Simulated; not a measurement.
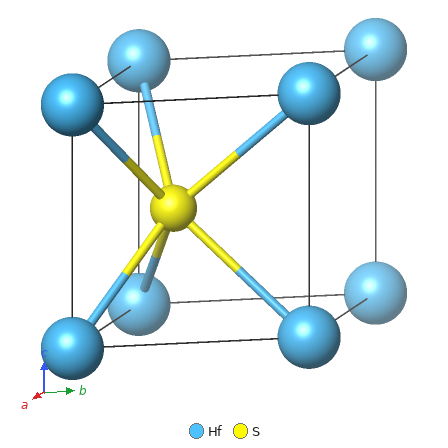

System: HfS, space group P-6m2 (No. 187). The picture shows the conventional cell.

The given structure:
```
Hf S
1.0
     3.39810    0.00000    0.00000
    -1.69900    2.94280    0.00000
     0.00000    0.00000    3.45190
Hf S
1 1
Cartesian
  0.0000 0.0000 0.0000
  1.6991 0.9809 1.7260
```

How it was computed, with an electronic-structure code: volume, enthalpy and cell of a crystal along a series of hydrostatic pressures at zero temperature, keeping its symmetry; changes are against the given cell; the k mesh follows the cell and the gap; plane waves with PAW datasets, Γ-centred k mesh. Level: PBE, no spin polarisation.

wave cutoff 420 eV; occupations Gaussian; k mesh at zero pressure 15×15×12; smearing width at zero pressure 0.1 eV.

The change of b equals the change of a.

Describe the result: the volume change and change of a against applied pressure. The applied pressure takes the values −3, 0, 3, 8, 15, 30, 60 GPa.

The volume change falls from 2.13 % at applied pressure −3 GPa to −21.60 % at 60 GPa. The change of a falls from 0.78 % at applied pressure −3 GPa to −9.09 % at 60 GPa. The solid is metallic at every point.

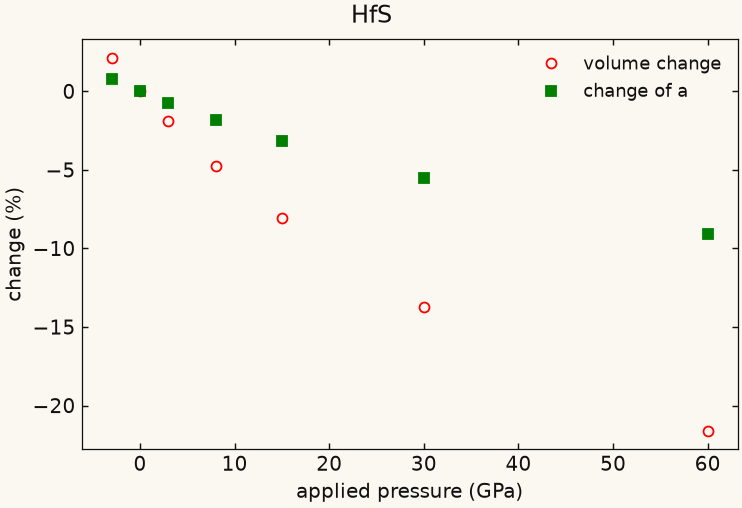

Cost: 7 timed runs behind this (inputs of 2 atoms) needed 55 to 92 s of wall time each (median 62 s), on one thread of AMD EPYC 7571 (where recorded). Among them: PBE cell relaxation, 92 s. Some hosts were shared, so the times are rough. The program was a development build.
